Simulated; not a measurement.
# What a change does: single-point calculation on SnS2

System: SnS2 (slab, 18 atoms in the cell).
Method of run 1: DFT, PBEsol, plane waves, PAW, no spin polarisation.

The structure derives from an entry of the Crystallography Open Database. Text and figures count atoms from 1; the logs count them from 0 in places.

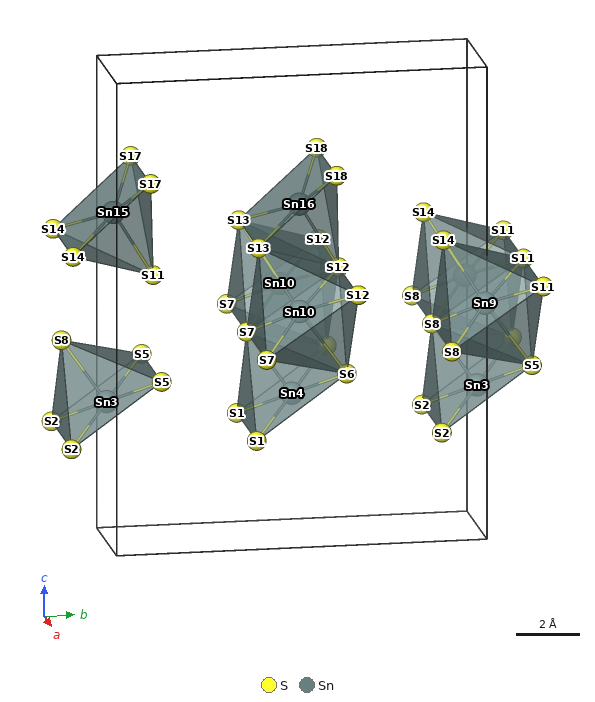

Fig. 1: The structure as given in the input (polyhedral view of the cell of the calculation, with the vacuum cut short, seen slightly off an axis; polyhedra are completed across the faces of the cell; atoms are numbered from 1 in the order of the input). An atom can appear more than once, as a periodic image.

## Input file, run 1
```yaml
crystal:
  lattice:
    - [3.6513143042, 0.0, 0.0]
    - [0.0, 12.117837789, 0.0]
    - [0.0, 0.0, 23.4323491857]
  atoms:
    - { symbol: S, position: [0.0, 0.3783784804, 0.3200703412] }
    - { symbol: S, position: [0.0, 0.8783784804, 0.3200703412] }
    - { symbol: Sn, position: [0.5, 0.0, 0.3650527559] }
    - { symbol: Sn, position: [0.5, 0.5, 0.3650527559] }
    - { symbol: S, position: [0.0, 0.1216215196, 0.4100351706] }
    - { symbol: S, position: [0.0, 0.6216215196, 0.4100351706] }
    - { symbol: S, position: [0.5, 0.3783784804, 0.4550175853] }
    - { symbol: S, position: [0.5, 0.8783784804, 0.4550175853] }
    - { symbol: Sn, position: [-6.10518e-05, -0.005702167, 0.5011180243] }
    - { symbol: Sn, position: [-1.45419e-05, 0.4943569016, 0.501106374] }
    - { symbol: S, position: [0.4999413968, 0.125592963, 0.5416608417] }
    - { symbol: S, position: [0.49995538, 0.6261050905, 0.5412301003] }
    - { symbol: S, position: [-0.0002373941, 0.3840001997, 0.5936346604] }
    - { symbol: S, position: [0.0001748682, 0.8827045916, 0.5932370983] }
    - { symbol: Sn, position: [0.5003231206, 0.0182857246, 0.6332134019] }
    - { symbol: Sn, position: [0.5002761118, 0.520114732, 0.6331143809] }
    - { symbol: S, position: [-6.24685e-05, 0.0920446904, 0.6918655419] }
    - { symbol: S, position: [0.0003136098, 0.5944869928, 0.6915906477] }
basis:
  ecutwfc: 420
  xc_grid: 3
kpoints:
  mp_grid: { grid: [7, 3, 1] }
hamiltonian:
  xc: pbesol
scf:
  occupations: { method: gaussian, width: 0.05 }
output:
  forces: true
  eigenvalues: true
efield:
  axis: 3
  dipole_correction: true
  ramp_width: 0.04
```

Launched with:
```bash
dft run input.yaml --threads 4 --pin off --max-ram 10240MiB --backend cpu --events-out ev --progress --plain --runs-dir out
```

Hardware: 4 threads of Intel Xeon (Granite Rapids), 32 GiB of memory available, shared host.

## Output, shortened to warnings, some set-up lines, iterations and results (run 1)
```
Basis set: ecut = 420 eV, 20219 PW (Γ), exchange–correlation on 75×243×480 points (27 copies of the dense FFT grid, shifted against one another)
Symmetry: 1 space group operations
k-points: 11 of 21 (time reversal used)
Initial density: superposition of atomic densities (neutral atoms: chi_scale 0, normalization atom), corrected by the library's trained network
[...]
SCF iter   1: F=—  HF=-46321.936269 eV  |F-HF|=—  |Δ(HF+E_count)|=         —  Δρ=2.91e-3  dr2=1.25e-1  ethr=1.77e-3  p=-0.014 e·Å  D=-2.40e-3 V/Å  ΔV_dip=0.06 eV  …
SCF iter   2: F=—  HF=-46321.894930 eV  |F-HF|=—  |Δ(HF+E_count)|=   4.13e-2  Δρ=1.01e-3  dr2=1.32e-2  ethr=8.04e-5  p=-0.004 e·Å  D=-6.62e-4 V/Å  ΔV_dip=0.02 eV  …
SCF iter   3: F=—  HF=-46321.894094 eV  |F-HF|=—  |Δ(HF+E_count)|=   8.36e-4  Δρ=4.87e-4  dr2=8.13e-3  ethr=8.47e-6  p=-0.046 e·Å  D=-7.99e-3 V/Å  ΔV_dip=0.19 eV  …
SCF iter   4: F=—  HF=-46321.893855 eV  |F-HF|=—  |Δ(HF+E_count)|=   2.39e-4  Δρ=2.76e-4  dr2=3.73e-3  ethr=5.21e-6  p=-0.009 e·Å  D=-1.65e-3 V/Å  ΔV_dip=0.04 eV  …
SCF iter   5: F=—  HF=-46321.893443 eV  |F-HF|=—  |Δ(HF+E_count)|=   4.13e-4  Δρ=1.33e-4  dr2=2.52e-4  ethr=2.39e-6  p=-0.024 e·Å  D=-4.13e-3 V/Å  ΔV_dip=0.10 eV  …
SCF iter   6: F=—  HF=-46321.893536 eV  |F-HF|=—  |Δ(HF+E_count)|=   9.33e-5  Δρ=6.24e-5  dr2=1.28e-4  ethr=1.62e-7  p=-0.027 e·Å  D=-4.63e-3 V/Å  ΔV_dip=0.11 eV  …
SCF iter   7: F=—  HF=-46321.893545 eV  |F-HF|=—  |Δ(HF+E_count)|=   9.21e-6  Δρ=1.75e-5  dr2=5.40e-6  ethr=8.21e-8  p=-0.028 e·Å  D=-4.83e-3 V/Å  ΔV_dip=0.11 eV  …
SCF iter   8: F=—  HF=-46321.893478 eV  |F-HF|=—  |Δ(HF+E_count)|=   6.73e-5  Δρ=9.28e-6  dr2=6.61e-7  ethr=3.46e-9  p=-0.028 e·Å  D=-4.86e-3 V/Å  ΔV_dip=0.11 eV  …
SCF iter   9: F=—  HF=-46321.893479 eV  |F-HF|=—  |Δ(HF+E_count)|=   8.81e-7  Δρ=3.08e-6  dr2=1.25e-7  ethr=4.23e-10  p=-0.028 e·Å  D=-4.86e-3 V/Å  ΔV_dip=0.11 eV  …
SCF iter  10: F=-46321.893479 eV  HF=-46321.893479 eV  |F-HF|=3.41e-8  |Δ(HF+E_count)|=   6.99e-8  Δρ=1.22e-6  dr2=5.85e-8  ethr=6.41e-11  p=-0.028 e·Å  D=-4.86e-3 V/Å  …
SCF 1 converged in 10 iterations: F = -46321.893479 eV  dr2 = 5.85e-8
SCF converged after 10 iterations
Free energy (F): -46321.893479 eV
Harris-Foulkes:  -46321.893479 eV  (|F-HF|=3.41e-8)
Internal energy: -46321.893479 eV  (E = F + TS)
E sigma→0 (E₀):  -46321.893479 eV
Fermi energy:    -0.817372 eV
Dipole field:    D = -0.004865 V/Å  (p = -0.027876 e·Å, saw-weighted, corrected)
Work function:   Φ+ = 6.0553 eV   Φ− = 5.9413 eV
Levels:          The Fermi level and band energies are counted from a zero that moves with the ramp; work functions are not
--- Per-component energies (eV) ---
  E_band       = -1936.900367
  E_kinetic    = 2390.122411
  E_local      = -79106.794289  (includes V_loc(G=0)·N_el)
  E_nonlocal   = 173.052013
  E_hartree    = 39225.385678
  E_xc         = -3409.984689
  E_vxc        = -1607.314231  (∫ρ·V_xc dr)
  E_paw        = -31431.818533  (= ΣΔE_a)
  E_vpaw       = -2236.648590  (= ΣTr[D̂ρ^β])
  E_aug_tail   = 0.000016  (compensation charges beyond the density's cutoff)
  E_efield     = 0.000068  (sawtooth field / dipole correction)
  E_vefield    = -0.092094  (∫n·V_field dr)
  E_ewald      = 25835.691417
  E_core_change = 2.452430  (= ΣΔE_core)
  E_smearing   = -0.000000  (= −TS)
  E_closure    = -0.000000  (closes the sum)
  Σ components = -46321.893479   (vs F -46321.893479, Δ=0.00e0)
--- Forces (eV/Å), atoms counted from 1 ---
  atom   1  S     -0.00011115     1.52699606     0.36907490
  atom   2  S      0.00008798     1.52832886     0.36776068
  atom   3  Sn    -0.00001750    -1.81961896    -0.02761652
  atom   4  Sn    -0.00010607    -1.81481604    -0.03063136
  atom   5  S     -0.00000342     0.23316013    -0.35876907
  atom   6  S      0.00008360     0.23155324    -0.36649228
  atom   7  S     -0.00045133     0.05223379     0.02711330
  atom   8  S     -0.00068840     0.05667807     0.01537867
  atom   9  Sn     0.00164687     0.00156780    -0.00036239
  atom  10  Sn    -0.00030379     0.00130942    -0.00146843
  atom  11  S      0.00070898    -0.00558948    -0.00166226
  atom  12  S      0.00071883    -0.00063842     0.00144903
  atom  13  S      0.00221845     0.00093643     0.00408612
  atom  14  S      0.00025940     0.00536407     0.01222623
  atom  15  Sn    -0.01026565     0.00233556    -0.01237129
  atom  16  Sn    -0.00242920     0.00243356    -0.00327811
  atom  17  S      0.00807203     0.00016615     0.00456510
  atom  18  S      0.00058039    -0.00236795     0.00101053
  max |Σ_I F_I| component: 3.23e-5 eV/Å
```

For run 2 the input was changed thus:
```diff
-    - { symbol: Sn, position: [-6.10518e-05, -0.005702167, 0.5011180243] }
-    - { symbol: Sn, position: [-1.45419e-05, 0.4943569016, 0.501106374] }
-    - { symbol: S, position: [0.4999413968, 0.125592963, 0.5416608417] }
-    - { symbol: S, position: [0.49995538, 0.6261050905, 0.5412301003] }
-    - { symbol: S, position: [-0.0002373941, 0.3840001997, 0.5936346604] }
-    - { symbol: S, position: [0.0001748682, 0.8827045916, 0.5932370983] }
-    - { symbol: Sn, position: [0.5003231206, 0.0182857246, 0.6332134019] }
-    - { symbol: Sn, position: [0.5002761118, 0.520114732, 0.6331143809] }
-    - { symbol: S, position: [-6.24685e-05, 0.0920446904, 0.6918655419] }
-    - { symbol: S, position: [0.0003136098, 0.5944869928, 0.6915906477] }
+    - { symbol: Sn, position: [0.0, -0.0055969674, 0.5010863075] }
+    - { symbol: Sn, position: [0.0, 0.4944030326, 0.5010863075] }
+    - { symbol: S, position: [0.5, 0.1260021377, 0.5413532848] }
+    - { symbol: S, position: [0.5, 0.6260021377, 0.5413532848] }
+    - { symbol: S, position: [0.0, 0.383586036, 0.5935244711] }
+    - { symbol: S, position: [0.0, 0.883586036, 0.5935244711] }
+    - { symbol: Sn, position: [0.5, 0.0194833897, 0.6331780007] }
+    - { symbol: Sn, position: [0.5, 0.5194833897, 0.6331780007] }
+    - { symbol: S, position: [0.0, 0.0934914454, 0.6917652599] }
+    - { symbol: S, position: [0.0, 0.5934914454, 0.6917652599] }
-  xc_grid: 3
+  max_iter: 60
+magnetization:
+  spin_polarized: true
+  initial_magnetization: 40
```

How does run 2 compare with run 1?

The energy is the same within 0.01 meV per atom. With spin allowed, the absolute moment of the cell comes to 0.00 μB. The SCF takes 19 iterations against 10. The irreducible k-points go from 11 to 8. On the same kind of shared host run 2 took about 2.6 times as long.

## Output, shortened to warnings, some set-up lines, iterations and results (run 2)
```
WARN: the starting moments were not kept: the SCF closed with an absolute magnetisation of 2.1e-5 μB, where they sum to 40 μB in size (18 sites). That is at most 0.1 of that sum. Measured as dr2_m measures the in/out step, that magnetisation stands 1.1e-11 eV from none, at or under the dr2_threshold of 1.0e-7 eV: it is no larger than a step whose dr2_m would equal this threshold. The system may …
Basis set: ecut = 420 eV, 20219 PW (Γ), exchange–correlation on 50×162×320 points (8 copies of the dense FFT grid, shifted against one another)
Symmetry: 4 space group operations
k-points: 8 of 21 (time reversal used)
Initial density: superposition of atomic densities (neutral atoms: chi_scale 0, normalization atom)
[...]
SCF iter   1: F=—  HF=-46227.209982 eV  |F-HF|=—  |Δ(HF+E_count)|=         —  Δρ=4.28e-2 (↑4.14e-2 ↓4.28e-2)  dr2=8.10e0  dr2_m=1.64e1  M=40.000 μB ∫|m|=40.013 μB  β_m=1.00  …
SCF iter   2: F=—  HF=-46304.468411 eV  |F-HF|=—  |Δ(HF+E_count)|=         —  Δρ=4.49e-2 (↑3.59e-2 ↓4.49e-2)  dr2=1.21e1  dr2_m=1.42e1  M=1.134 μB ∫|m|=2.806 μB  β_m=0.30  …
SCF iter   3: F=—  HF=-46313.055058 eV  |F-HF|=—  |Δ(HF+E_count)|=    8.59e0  Δρ=3.27e-2 (↑2.67e-2 ↓3.27e-2)  dr2=6.19e0  dr2_m=7.66e0  M=0.000 μB ∫|m|=1.656 μB  β_m=0.30  …
SCF iter   4: F=—  HF=-46316.910170 eV  |F-HF|=—  |Δ(HF+E_count)|=    3.86e0  Δρ=2.05e-2 (↑2.01e-2 ↓2.05e-2)  dr2=6.80e-1  dr2_m=3.81e0  M=0.000 μB ∫|m|=1.255 μB  β_m=0.30  …
SCF iter   5: F=—  HF=-46319.388270 eV  |F-HF|=—  |Δ(HF+E_count)|=    2.48e0  Δρ=1.44e-2 (↑1.42e-2 ↓1.44e-2)  dr2=1.88e-1  dr2_m=1.91e0  M=0.000 μB ∫|m|=0.971 μB  β_m=0.30  …
[... 10 lines ...]
SCF iter  16: F=—  HF=-46321.893541 eV  |F-HF|=—  |Δ(HF+E_count)|=   1.39e-7  Δρ=8.90e-7 (↑8.72e-7 ↓8.90e-7)  dr2=4.07e-8  dr2_m=4.12e-9  M=0.000 μB ∫|m|=0.000 μB  β_m=0.58  …
SCF iter  17: F=—  HF=-46321.893541 eV  |F-HF|=—  |Δ(HF+E_count)|=   1.08e-9  Δρ=2.80e-7 (↑2.80e-7 ↓2.80e-7)  dr2=9.12e-10  dr2_m=6.51e-10  M=0.000 μB ∫|m|=0.000 μB  β_m=0.61 …
SCF iter  18: F=—  HF=-46321.893541 eV  |F-HF|=—  |Δ(HF+E_count)|=  9.68e-10  Δρ=1.57e-7 (↑1.37e-7 ↓1.57e-7)  dr2=3.01e-10  dr2_m=1.87e-10  M=0.000 μB ∫|m|=0.000 μB  β_m=0.63 …
SCF iter  19: F=-46321.893541 eV  HF=-46321.893541 eV  |F-HF|=6.55e-11  |Δ(HF+E_count)|=  3.27e-10  Δρ=7.99e-8 (↑7.99e-8 ↓7.35e-8)  dr2=9.30e-11  dr2_m=5.04e-11  M=0.000 μB …
SCF 1 converged in 19 iterations: F = -46321.893541 eV  dr2 = 9.30e-11
WARN: the starting moments were not kept: the SCF closed with an absolute magnetisation of 2.1e-5 μB, where they sum to 40 μB in size (18 sites). That is at most 0.1 of that sum. Measured as dr2_m measures the in/out step, that magnetisation stands 1.1e-11 eV from none, at or under the …
SCF converged after 19 iterations
Magnetization: 0.0000 μB (78.0000 up, 78.0000 down)
Absolute magnetization: 0.0000 μB (∫|ρ↑−ρ↓|, with the PAW one-centre terms)
Spin contamination: 0.0000 ħ² per cell (⟨S²⟩ above its minimum at these occupations)
[...]
```

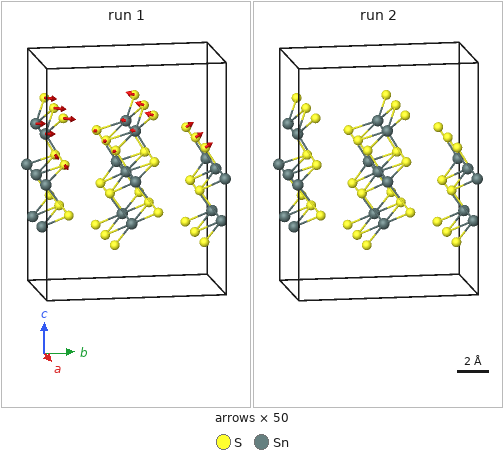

Fig. 2: The two input geometries at one scale (ball-and-stick view of the 2 × 1 repeat of the cell, with the vacuum cut short, seen slightly off an axis). The red arrows on the first give the shifts of the atoms relative to the cell, magnified 50 times. The atom that moves furthest is an S atom (0.018 Å). By element the largest moves are S 0.018 Å, Sn 0.015 Å. The lattice vectors keep their values.

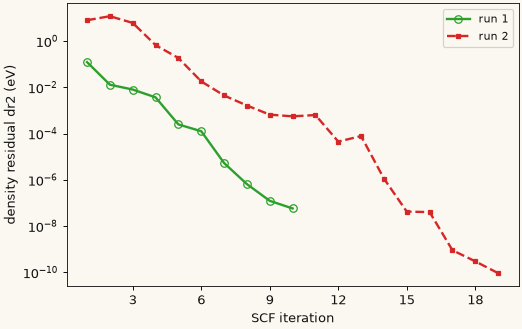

Fig. 3: Convergence of the two runs: density residual dr2 against the SCF iteration. Run 1 takes 10 iterations in all, and run 2 takes 19.

## The two runs side by side

```tsv
quantity	run 1	run 2
outcome	converged	converged
free energy per atom (eV)	−2573.4385	−2573.4385
gap on the mesh (eV)	1.08	1.08
largest force (eV/Å)	1.820	1.819
SCF iterations	10	19
irreducible k-points	11	8
plane waves at Γ	20219	20219
net moment of the cell (μB)	–	0.00
absolute moment of the cell (μB)	–	0.00
wall time (shared host)	24 s	63 s
```

For run 2: This input holds a deliberate fault: a spin that needn't suit the system (`magnetization`). It hardly changed the energy here: the run converged to that of the sound run within 1 meV per atom. Warnings: starting moments were lost or changed.
